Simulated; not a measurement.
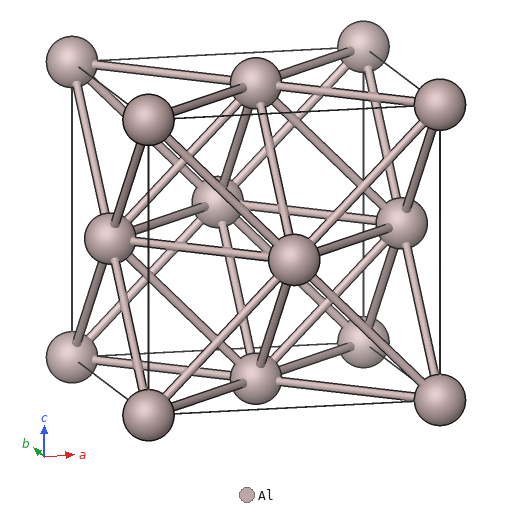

System: Al, space group Fm-3m (No. 225). The picture shows the conventional cell.

The given structure:
```
Al
1.0
     0.00000    2.02398    2.02398
     2.02398    0.00000    2.02398
     2.02398    2.02398    0.00000
Al
1
Direct
  0.00000 0.00000 0.00000
```

Computed with an electronic-structure code: periodic Kohn-Sham DFT of a crystal at fixed atoms, scaled to the stated factor times the given cell; pressure positive in compression, energy less spherical unpolarised free atoms. Level: PBEsol.

```json
{"setting": "method", "value": "all-electron LAPW"}
{"setting": "relativity", "value": "scalar"}
{"setting": "k mesh", "value": "14×14×14"}
{"setting": "occupations", "value": "Fermi–Dirac"}
{"setting": "smearing width", "value": "0.05 eV"}
{"setting": "basis error target", "value": "1 (meV/atom)"}
{"setting": "nucleus", "value": "Gaussian"}
```

V(given) is 16.58 Å³/atom.

Predict the energy less free atoms and pressure against V/V(given). The V/V(given) takes the values 0.94, 0.96, 0.98, 0.99, 1.00, 1.01, 1.02, 1.04, 1.06.

A third-order Birch–Murnaghan fit gives V0 = 16.13 Å³/atom, B0 = 82.5 GPa and B′ = 5.0. The energy less free atoms is −4.0793 eV/atom at V/V(given) 0.94 and −4.0564 eV/atom at 1.06; the lowest computed point is at V/V(given) 0.98 (−4.0842 eV/atom), and no other minimum shows. The pressure falls from 3.063 GPa at V/V(given) 0.94 to −5.709 GPa at 1.06, and changes sign near 0.97.

| V/V(given) | energy less free atoms (eV/atom) | pressure (GPa) |
| --- | --- | --- |
| 0.94 | −4.0793 | 3.063 |
| 0.96 | −4.0836 | 1.153 |
| 0.98 | −4.0842 | −0.561 |
| 0.99 | −4.0832 | −1.351 |
| 1.00 | −4.0814 | −2.097 |
| 1.01 | −4.0788 | −2.801 |
| 1.02 | −4.0756 | −3.462 |
| 1.04 | −4.0671 | −4.660 |
| 1.06 | −4.0564 | −5.709 |

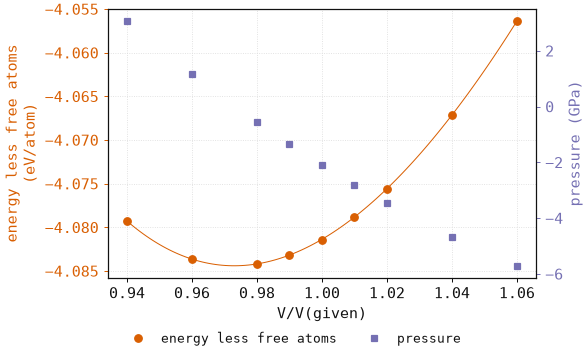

Cost: 9 timed runs behind this needed 2 to 3.4 s of wall time each (median 2.3 s), on one thread of Arm Neoverse V2. Launch command: `dft run input.yaml --threads 1 --pin off --max-ram 3072MiB --backend cpu --events-out ev --progress --plain --runs-dir out`. The hosts were shared, and the program was a development build.
